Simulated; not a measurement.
**Geometry relaxation of Ti$_{3}$Al$_{11}$ (part 1 of 2)**

- system: Ti$_{3}$Al$_{11}$ (slab, 14 atoms in the cell)
- method: DFT PBE+D3(BJ), scalar-relativistic, plane waves, PAW, no spin polarisation

The structure derives from a Materials Project entry. The input holds or restrains some coordinates. It belongs to a series of runs on one base structure; here: clean slab, lower half held.

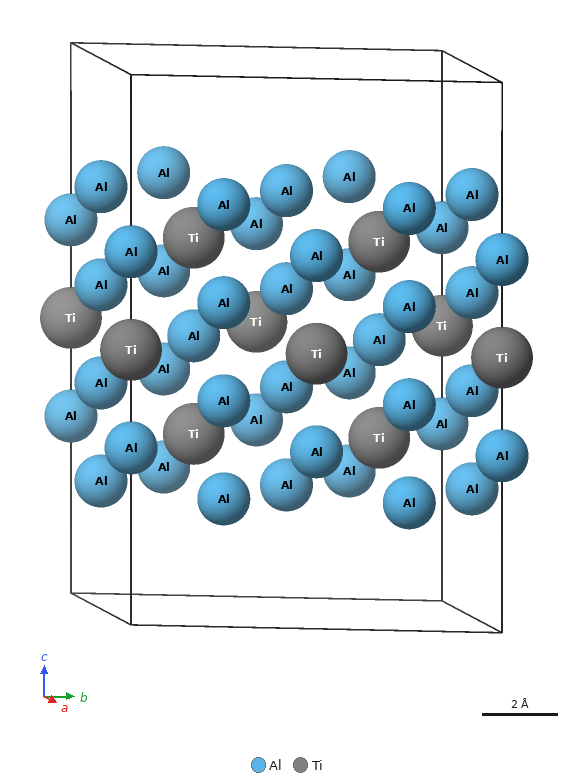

Figure 1. The structure as given in the input (spheres-only view of the 1 × 2 repeat of the cell, with the vacuum cut short, seen slightly off an axis). An atom can appear more than once, as a periodic image.

The input:
```yaml
crystal:
  lattice:
    - [5.0246414113, 0.0, 0.0]
    - [2.159053472, 4.5371256779, 0.0]
    - [0.0, 0.0, 25.0494399322]
  atoms:
    - { symbol: Al, position: [0.5, 0.0, 0.339328944] }
    - { symbol: Al, position: [0.0, 0.5, 0.339328944] }
    - { symbol: Ti, position: [0.5, 0.5, 0.3928859627] }
    - { symbol: Al, position: [0.0, 0.0, 0.3928859627] }
    - { symbol: Al, position: [0.0, 0.5, 0.4464429813] }
    - { symbol: Al, position: [0.5, 0.0, 0.4464429813] }
    - { symbol: Ti, position: [0.0, 0.0, 0.5] }
    - { symbol: Al, position: [0.5, 0.5, 0.5] }
    - { symbol: Al, position: [0.5, 0.0, 0.5535570187] }
    - { symbol: Al, position: [0.0, 0.5, 0.5535570187] }
    - { symbol: Ti, position: [0.5, 0.5, 0.6071140373] }
    - { symbol: Al, position: [0.0, 0.0, 0.6071140373] }
    - { symbol: Al, position: [0.0, 0.5, 0.660671056] }
    - { symbol: Al, position: [0.5, 0.0, 0.660671056] }
basis:
  ecutwfc: 420
kpoints:
  mp_grid: { grid: [7, 7, 1] }
hamiltonian:
  xc: pbe
  dispersion: d3bj
scf:
  occupations: { method: gaussian, width: 0.1 }
output:
  forces: true
  eigenvalues: true
  write_density: true
  write_potential: true
  elf: true
  volumetric_format: npy
relax:
  adjacent_minimum: "off"
  f_tol: 0.03
  max_steps: 70
  constraints: [{ sites: [0, 1, 2, 3, 4, 5] }]
efield:
  axis: 3
  dipole_correction: true
  ramp_width: 0.04
```

Hardware: 2 threads of Intel Xeon @ 2.70GHz, 189 GiB of memory available, shared host.

Launched with:
```bash
dft run input.yaml --threads 2 --pin off --max-ram 5120MiB --backend cpu --events-out ev --progress --plain --runs-dir out
```

Log:
```
Engine: dft, x86_64-unknown-linux-gnu
Pseudopotentials: kind: paw
Pseudopotential: Al, paw, valence charge 3, recommended cutoff 420 eV (normal), Al.paw
Pseudopotential: Ti, paw, valence charge 12, recommended cutoff 420 eV (normal), Ti.paw
Functional definition: PBE
  parameter kappa = 0.804
  parameter beta = 0.06672455060314922
  exchange = pbe_x(kappa = kappa, mu = beta*pi^2/3)
  correlation = pbe_c(beta = beta)
Crystal: 14 atoms, lattice volume = 571.063 Å³
Basis set: ecut = 420 eV, 11165 PW (Γ), exchange–correlation on 72×72×360 points (8 copies of the dense FFT grid, shifted against one another)
Bands: 49, of which v1, the nominal top of the filled ones, is band 35 counted from 1 (34 counted from 0)
Symmetry: 4 space group operations
k-points: 16 of 49
Non-local potential: Al, projectors of the file, l = 0: 2, l = 1: 2, l = 2: 1
Non-local potential: Ti, projectors of the file, l = 0: 3, l = 1: 2, l = 2: 3, l = 3: 1
PAW form: soft (Blöchl's): semilocal exchange-correlation on the pseudo side does not see the compensation charge
PAW one-centre angular grid: Al, 110 points (default); XC on 64 Gauss nodes
PAW one-centre angular grid: Ti, 590 points (default); XC on 64 Gauss nodes
Initial density: superposition of atomic densities (neutral atoms: chi_scale 0, normalization atom), corrected by the library's trained network
Initial wavefunctions: pseudopotential atomic-orbital guess
Functional: x = pbe(κ = 0.804, μ = 0.2195149727645171), c = pbe(β = 0.06672455060314922)
SCF iter   1: F=—  HF=-13416.982785 eV  |F-HF|=—  |Δ(HF+E_count)|=         —  Δρ=2.85e-3  dr2=5.78e-2  ethr=1.77e-3  p=0.000 e·Å  D=8.71e-14 V/Å  ΔV_dip=-0.00 eV  dr2_dipole=7.29e-7  V_vac-E_F(+/−)=4.28/4.28 eV  ⟨swp⟩=10.8  Hψ=4383  notcnv=0
efield: sawtooth ramp at fractional position 0.9800 (placed from the atoms, in the widest stretch of the axis that holds none; the zero of the levels goes with the place), width 0.0400; the density the first Hamiltonian is built on has a dipole p = 0.000 e·Å; the dipole correction subtracts the counter field D = 8.71e-14 V/Å, which shifts the + side's vacuum level by -0.00 eV against the − side's; the planar-averaged density in the ramp window peaks in size at 3.0e-6 e/Å³
preconditioner: auto → LDOS  [metal: Δε(μ)=0.026 eV  Ē_g=5.141 eV  σ=0.100 eV  W_gap=0.14  n_scr=76 (ndim 8)  ℏωp=10.4 eV  f_vac=0.517  D(μ)=9.55/eV (n_scr^D=62)  β→1.0]
SCF iter   2: F=—  HF=-13416.983216 eV  |F-HF|=—  |Δ(HF+E_count)|=   4.31e-4  Δρ=1.10e-3  dr2=1.37e-2  ethr=8.37e-5  p=-0.000 e·Å  D=-4.39e-5 V/Å  ΔV_dip=0.00 eV  dr2_dipole=8.10e-7  V_vac-E_F(+/−)=4.18/4.18 eV  ⟨swp⟩=2.2  Hψ=1340  notcnv=0  defer=14
SCF iter   3: F=—  HF=-13416.983041 eV  |F-HF|=—  |Δ(HF+E_count)|=   1.75e-4  Δρ=3.97e-4  dr2=2.04e-3  ethr=1.99e-5  p=-0.000 e·Å  D=-4.77e-6 V/Å  ΔV_dip=0.00 eV  dr2_dipole=2.00e-8  V_vac-E_F(+/−)=4.16/4.16 eV  ⟨swp⟩=2.6  Hψ=1030  notcnv=0  defer=14
SCF iter   4: F=—  HF=-13416.982925 eV  |F-HF|=—  |Δ(HF+E_count)|=   1.16e-4  Δρ=1.58e-4  dr2=2.60e-4  ethr=2.95e-6  p=0.000 e·Å  D=2.10e-6 V/Å  ΔV_dip=-0.00 eV  dr2_dipole=3.69e-9  V_vac-E_F(+/−)=4.16/4.16 eV  ⟨swp⟩=2.6  Hψ=1100  notcnv=0  defer=14
SCF iter   5: F=—  HF=-13416.982921 eV  |F-HF|=—  |Δ(HF+E_count)|=   4.18e-6  Δρ=6.28e-5  dr2=5.82e-5  ethr=3.77e-7  p=0.000 e·Å  D=9.80e-7 V/Å  ΔV_dip=-0.00 eV  dr2_dipole=1.27e-9  V_vac-E_F(+/−)=4.16/4.16 eV  ⟨swp⟩=2.3  Hψ=1154  notcnv=0  defer=14
SCF iter   6: F=-13416.982917 eV  HF=-13416.982921 eV  |F-HF|=4.36e-6  |Δ(HF+E_count)|=   9.03e-8  Δρ=2.29e-5  dr2=5.93e-6  ethr=3.26e-8  p=0.000 e·Å  D=8.73e-7 V/Å  ΔV_dip=-0.00 eV  dr2_dipole=3.73e-10  V_vac-E_F(+/−)=4.16/4.16 eV  ⟨swp⟩=25.7  Hψ=8849  notcnv=0
SCF 1 converged in 6 iterations: F = -13416.982917 eV  dr2 = 5.93e-6
  greatest PAW one-centre occupation: 0.999 electrons in one spin orbital (limit 2), on the Ti atom at site 2 (counted from 0), in its partial waves of l = 0
relax step   1: F+E_penalty+E_count = -13416.98291664 eV  Δ(F+E_penalty+E_count) = +0.000e0 eV  max|allowed force component| = 8.188e-1 eV/Å  Δτ_max = 0.0000 Å  (6 SCF iters, dr2 threshold 2.25e-5 eV, accepted)
Initial density: handed on by an earlier stage of this run
Initial wavefunctions: those handed on with the density
iter 1 solved again at ethr=1.80e-3 eV; its pass at ethr=3.10e-3 eV (dr2=1.24e0 eV) is discarded
SCF iter   1: F=—  HF=-13417.140918 eV  |F-HF|=—  |Δ(HF+E_count)|=         —  Δρ=5.67e-3  dr2=1.37e0  ethr=1.80e-3  p=0.000 e·Å  D=1.58e-6 V/Å  ΔV_dip=-0.00 eV  dr2_dipole=2.28e-1  V_vac-E_F(+/−)=4.13/4.13 eV  ⟨swp⟩=1.1  Hψ=2688  notcnv=0  defer=93
efield: sawtooth ramp at fractional position 0.9800 (handed on by an earlier solve), width 0.0400; the density the first Hamiltonian is built on has a dipole p = 0.000 e·Å; the dipole correction subtracts the counter field D = 1.58e-6 V/Å, which shifts the + side's vacuum level by -0.00 eV against the − side's; the planar-averaged density in the ramp window peaks in size at 2.2e-6 e/Å³
preconditioner: auto → LDOS  [metal: Δε(μ)=0.023 eV  Ē_g=5.134 eV  σ=0.100 eV  W_gap=0.13  n_scr=76 (ndim 8)  ℏωp=10.4 eV  f_vac=0.516  D(μ)=8.25/eV (n_scr^D=50)  β→1.0]
SCF iter   2: F=—  HF=-13417.079265 eV  |F-HF|=—  |Δ(HF+E_count)|=   6.17e-2  Δρ=1.66e-3  dr2=2.77e-2  ethr=1.80e-3  p=-0.004 e·Å  D=-1.33e-3 V/Å  ΔV_dip=0.03 eV  dr2_dipole=1.66e-3  V_vac-E_F(+/−)=4.17/4.14 eV  ⟨swp⟩=2.1  Hψ=787  notcnv=0  defer=93
SCF iter   3: F=—  HF=-13417.074739 eV  |F-HF|=—  |Δ(HF+E_count)|=   4.53e-3  Δρ=7.20e-4  dr2=8.96e-3  ethr=4.02e-5  p=-0.005 e·Å  D=-1.72e-3 V/Å  ΔV_dip=0.04 eV  dr2_dipole=1.94e-4  V_vac-E_F(+/−)=4.20/4.15 eV  ⟨swp⟩=2.2  Hψ=1297  notcnv=0  defer=97
SCF iter   4: F=—  HF=-13417.074055 eV  |F-HF|=—  |Δ(HF+E_count)|=   6.83e-4  Δρ=3.03e-4  dr2=1.78e-3  ethr=1.30e-5  p=-0.004 e·Å  D=-1.41e-3 V/Å  ΔV_dip=0.04 eV  dr2_dipole=2.92e-5  V_vac-E_F(+/−)=4.19/4.15 eV  ⟨swp⟩=2.1  Hψ=850  notcnv=0  defer=97
SCF iter   5: F=-13417.074064 eV  HF=-13417.074077 eV  |F-HF|=1.33e-5  |Δ(HF+E_count)|=   2.18e-5  Δρ=7.07e-5  dr2=3.36e-5  ethr=6.07e-8  p=-0.004 e·Å  D=-1.23e-3 V/Å  ΔV_dip=0.03 eV  dr2_dipole=1.11e-6  V_vac-E_F(+/−)=4.18/4.15 eV  ⟨swp⟩=27.4  Hψ=9781  notcnv=0
SCF 2 converged in 5 iterations: F = -13417.074064 eV  dr2 = 3.36e-5
  Residual-converged pass: ⟨swp⟩=1.2  Hψ=867  notcnv=0  max |occ|·‖R‖ = 7.0e-9 eV (tolerance 1.0e-8 eV)  dr2=3.36e-5  dr2_onsite=2.51e-6  max |Δocc| = 3.4e-11
  greatest PAW one-centre occupation: 0.999 electrons in one spin orbital (limit 2), on the Ti atom at site 6 (counted from 0), in its partial waves of l = 0
relax step   2: F+E_penalty+E_count = -13417.07406365 eV  Δ(F+E_penalty+E_count) = -9.115e-2 eV  max|allowed force component| = 2.014e-1 eV/Å  Δτ_max = 0.1974 Å  (5 SCF iters, dr2 threshold 4.19e-5 eV, accepted)
SCF iter   1: F=—  HF=-13417.082036 eV  |F-HF|=—  |Δ(HF+E_count)|=         —  Δρ=9.01e-4  dr2=3.76e-2  ethr=8.66e-4  p=-0.004 e·Å  D=-1.23e-3 V/Å  ΔV_dip=0.03 eV  dr2_dipole=1.17e-2  V_vac-E_F(+/−)=4.18/4.15 eV  ⟨swp⟩=2.1  Hψ=1229  notcnv=0  defer=94
efield: sawtooth ramp at fractional position 0.9800 (handed on by an earlier solve), width 0.0400; the density the first Hamiltonian is built on has a dipole p = -0.004 e·Å; the dipole correction subtracts the counter field D = -1.23e-3 V/Å, which shifts the + side's vacuum level by +0.03 eV against the − side's; the planar-averaged density in the ramp window peaks in size at 2.4e-6 e/Å³
preconditioner: auto → LDOS  [metal: Δε(μ)=0.017 eV  Ē_g=5.124 eV  σ=0.100 eV  W_gap=0.10  n_scr=76 (ndim 8)  ℏωp=10.4 eV  f_vac=0.516  D(μ)=9.12/eV (n_scr^D=54)  β→1.0]
SCF iter   2: F=—  HF=-13417.080250 eV  |F-HF|=—  |Δ(HF+E_count)|=   1.79e-3  Δρ=3.39e-4  dr2=1.22e-3  ethr=5.45e-5  p=-0.001 e·Å  D=-2.15e-4 V/Å  ΔV_dip=0.01 eV  dr2_dipole=3.40e-6  V_vac-E_F(+/−)=4.16/4.15 eV  ⟨swp⟩=1.5  Hψ=939  notcnv=0  defer=94
SCF iter   3: F=—  HF=-13417.080038 eV  |F-HF|=—  |Δ(HF+E_count)|=   2.12e-4  Δρ=1.52e-4  dr2=2.68e-4  ethr=1.77e-6  p=-0.000 e·Å  D=-1.55e-5 V/Å  ΔV_dip=0.00 eV  dr2_dipole=4.33e-6  V_vac-E_F(+/−)=4.16/4.16 eV  ⟨swp⟩=3.3  Hψ=1595  notcnv=0  defer=94
SCF iter   4: F=—  HF=-13417.080001 eV  |F-HF|=—  |Δ(HF+E_count)|=   3.69e-5  Δρ=3.89e-5  dr2=1.67e-5  ethr=3.88e-7  p=-0.000 e·Å  D=-2.71e-5 V/Å  ΔV_dip=0.00 eV  dr2_dipole=2.18e-7  V_vac-E_F(+/−)=4.15/4.15 eV  ⟨swp⟩=2.1  Hψ=1167  notcnv=0  defer=94
SCF iter   5: F=—  HF=-13417.080003 eV  |F-HF|=—  |Δ(HF+E_count)|=   2.26e-6  Δρ=2.08e-5  dr2=4.76e-6  ethr=3.67e-9  p=-0.000 e·Å  D=-2.94e-5 V/Å  ΔV_dip=0.00 eV  dr2_dipole=7.28e-8  V_vac-E_F(+/−)=4.15/4.15 eV  ⟨swp⟩=25.8  Hψ=8251  notcnv=0
SCF iter   6: F=-13417.080004 eV  HF=-13417.080004 eV  |F-HF|=7.98e-8  |Δ(HF+E_count)|=   5.77e-7  Δρ=4.92e-6  dr2=2.93e-7  ethr=3.67e-9  p=-0.000 e·Å  D=-2.21e-5 V/Å  ΔV_dip=0.00 eV  dr2_dipole=6.27e-9  V_vac-E_F(+/−)=4.15/4.15 eV  ⟨swp⟩=13.9  Hψ=6220  notcnv=0
SCF 3 converged in 6 iterations: F = -13417.080004 eV  dr2 = 2.93e-7
relax step   3: F+E_penalty+E_count = -13417.08000390 eV  Δ(F+E_penalty+E_count) = -5.940e-3 eV  max|allowed force component| = 3.760e-2 eV/Å  Δτ_max = 0.0313 Å  (6 SCF iters, dr2 threshold 2.54e-6 eV, accepted)
SCF iter   1: F=—  HF=-13417.080348 eV  |F-HF|=—  |Δ(HF+E_count)|=         —  Δρ=1.72e-4  dr2=1.28e-3  ethr=2.17e-5  p=-0.000 e·Å  D=-2.21e-5 V/Å  ΔV_dip=0.00 eV  dr2_dipole=1.78e-4  V_vac-E_F(+/−)=4.16/4.16 eV  ⟨swp⟩=2.3  Hψ=1309  notcnv=0  defer=9
efield: sawtooth ramp at fractional position 0.9800 (handed on by an earlier solve), width 0.0400; the density the first Hamiltonian is built on has a dipole p = -0.000 e·Å; the dipole correction subtracts the counter field D = -2.21e-5 V/Å, which shifts the + side's vacuum level by +0.00 eV against the − side's; the planar-averaged density in the ramp window peaks in size at 2.2e-6 e/Å³
preconditioner: auto → LDOS  [metal: Δε(μ)=0.022 eV  Ē_g=5.122 eV  σ=0.100 eV  W_gap=0.12  n_scr=76 (ndim 8)  ℏωp=10.4 eV  f_vac=0.517  D(μ)=9.10/eV (n_scr^D=54)  β→1.0]
SCF iter   2: F=—  HF=-13417.080279 eV  |F-HF|=—  |Δ(HF+E_count)|=   6.88e-5  Δρ=5.62e-5  dr2=4.23e-5  ethr=1.86e-6  p=-0.000 e·Å  D=-1.03e-4 V/Å  ΔV_dip=0.00 eV  dr2_dipole=2.40e-7  V_vac-E_F(+/−)=4.16/4.15 eV  ⟨swp⟩=1.0  Hψ=912  notcnv=0  defer=10
SCF iter   3: F=—  HF=-13417.080184 eV  |F-HF|=—  |Δ(HF+E_count)|=   9.52e-5  Δρ=2.21e-5  dr2=9.32e-6  ethr=6.13e-8  p=-0.001 e·Å  D=-1.96e-4 V/Å  ΔV_dip=0.00 eV  dr2_dipole=1.09e-7  V_vac-E_F(+/−)=4.16/4.15 eV  ⟨swp⟩=2.6  Hψ=1350  notcnv=0  defer=10
SCF iter   4: F=—  HF=-13417.080185 eV  |F-HF|=—  |Δ(HF+E_count)|=   3.51e-7  Δρ=7.85e-6  dr2=1.28e-6  ethr=1.35e-8  p=-0.001 e·Å  D=-1.95e-4 V/Å  ΔV_dip=0.00 eV  dr2_dipole=2.53e-8  V_vac-E_F(+/−)=4.16/4.15 eV  ⟨swp⟩=1.8  Hψ=1001  notcnv=0  defer=10
SCF iter   5: F=-13417.080185 eV  HF=-13417.080185 eV  |F-HF|=5.66e-9  |Δ(HF+E_count)|=   1.58e-7  Δρ=2.34e-6  dr2=6.84e-8  ethr=1.45e-10  p=-0.001 e·Å  D=-1.98e-4 V/Å  ΔV_dip=0.00 eV  dr2_dipole=3.13e-9  V_vac-E_F(+/−)=4.16/4.15 eV  ⟨swp⟩=18.2  Hψ=6773  notcnv=0
SCF 4 converged in 5 iterations: F = -13417.080185 eV  dr2 = 6.84e-8
relax step   4: F+E_penalty+E_count = -13417.08018481 eV  Δ(F+E_penalty+E_count) = -1.809e-4 eV  max|allowed force component| = 2.271e-3 eV/Å  Δτ_max = 0.0052 Å  (5 SCF iters, accepted)
```

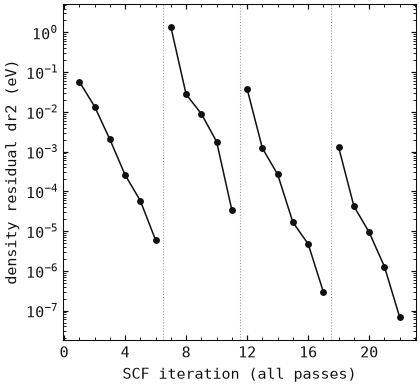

Figure 2. Convergence of the self-consistent field: density residual dr2 against the SCF iteration. The dotted lines part the SCF passes of the relaxation: geometry steps, rejected trials and re-solves on a re-selected basis. The passes take 6, 5, 6 and 5 iterations.

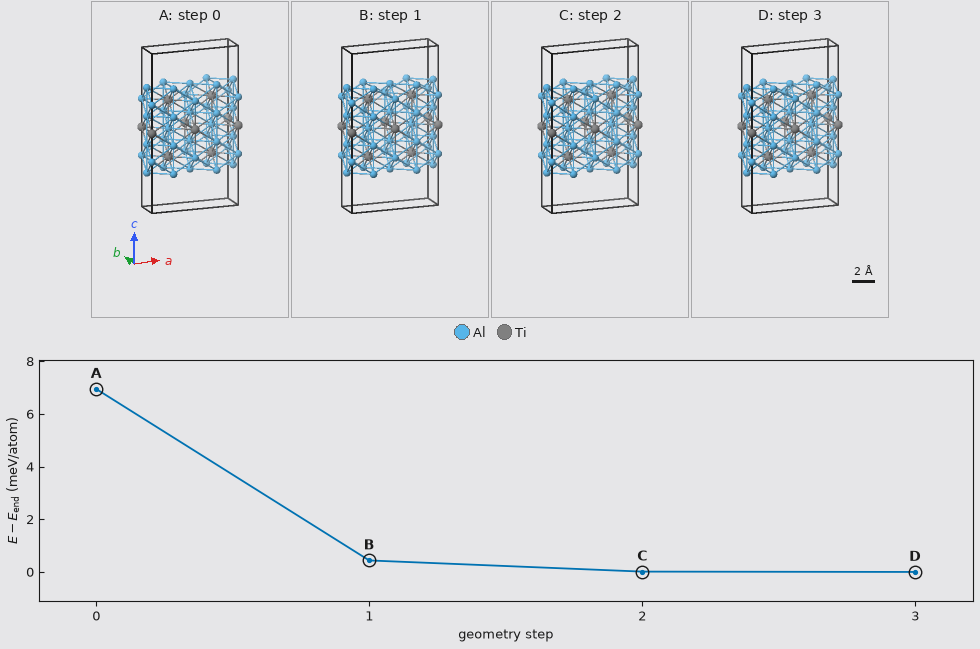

Figure 3. Frames of the restrained relaxation (ball-and-stick view of the 2 × 1 repeat of the cell, with the vacuum cut short, seen slightly off an axis) above the curves, on which the letters mark them (the first geometry is step 0 here and step 1 in the log).

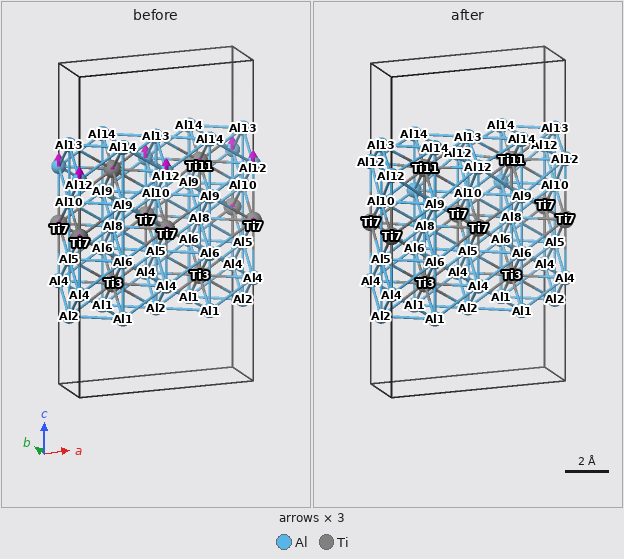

Figure 4. Before (left) and after (right) the restrained relaxation, at one scale (ball-and-stick view of the 2 × 1 repeat of the cell, with the vacuum cut short, seen slightly off an axis). The pink arrows give the displacements, magnified 3 times. Over 3 geometry steps the energy falls by 6.9 meV per atom. The largest force component left free by the constraints goes from 0.82 to 0.0023 eV/Å. Al12 moves most: 0.22 Å. Largest moves by element: Al 0.22 Å, Ti 0.06 Å. The cell stays as it was. Among the contacts that change: Ti7–Al12 2.683 → 2.849 Å, Al12–Al13 2.848 → 2.744 Å, Al10–Al12 2.848 → 2.946 Å, Al4–Ti7 2.683 → 2.739 Å. (Atoms are counted from 1 in the order of the input.)
